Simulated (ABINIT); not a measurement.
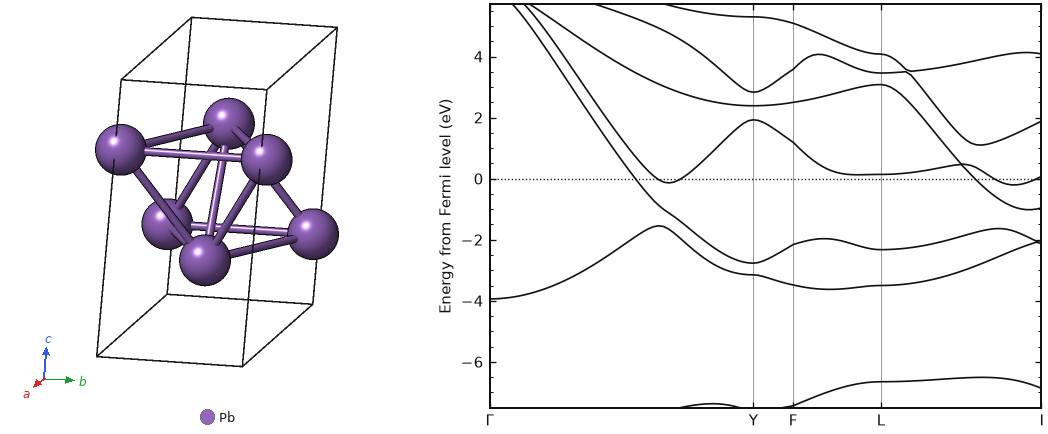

Band structure, beside the structure. Energies are counted from the Fermi level.

System: Pb, space group C2/m, 2 atoms in the primitive cell.

```
Pb
1.0
     3.03861   -1.75032    0.00000
     3.03861    1.75032    0.00000
    -2.11546    0.00000    6.09522
Pb
2
Direct
  0.90851 0.90851 0.72629
  0.09149 0.09149 0.27371
```

ABINIT 10.8.3 (patched build); LDA, JTH PAW PBE v2.0, no spin polarisation, no spin-orbit coupling, 9×9×5 k mesh, 707 eV cutoff, Fermi-Dirac smearing of 0.05 eV.

**Is there a gap at the Fermi level?**

A metal: 3 bands cross the Fermi level along this path.

**Which levels at I lie nearest to the Fermi level?**

At I the nearest levels lie 0.96 eV below and 0.08 eV above the Fermi level.

The PAW data sets were made with another functional. Spin-orbit coupling is left out, which matters for Pb. The cell is at −3 GPa in this functional. This isn't the form of Pb at room conditions, which is fcc. In reduced coordinates of the cell that was run, Y is (−0.5, −0.5, 0), F is (−0.526, −0.526, 0.17), L is (−0.5, −0.5, 0.5) and I is (−0.686, −0.314, 0.5).

The LDA band structure behind this (2 atoms in its input) took 6.9 min of wall time on one thread of Arm Neoverse V1. Command: `abinit run.abi > log 2>&1`. The host was shared with other jobs, which can slow a run.
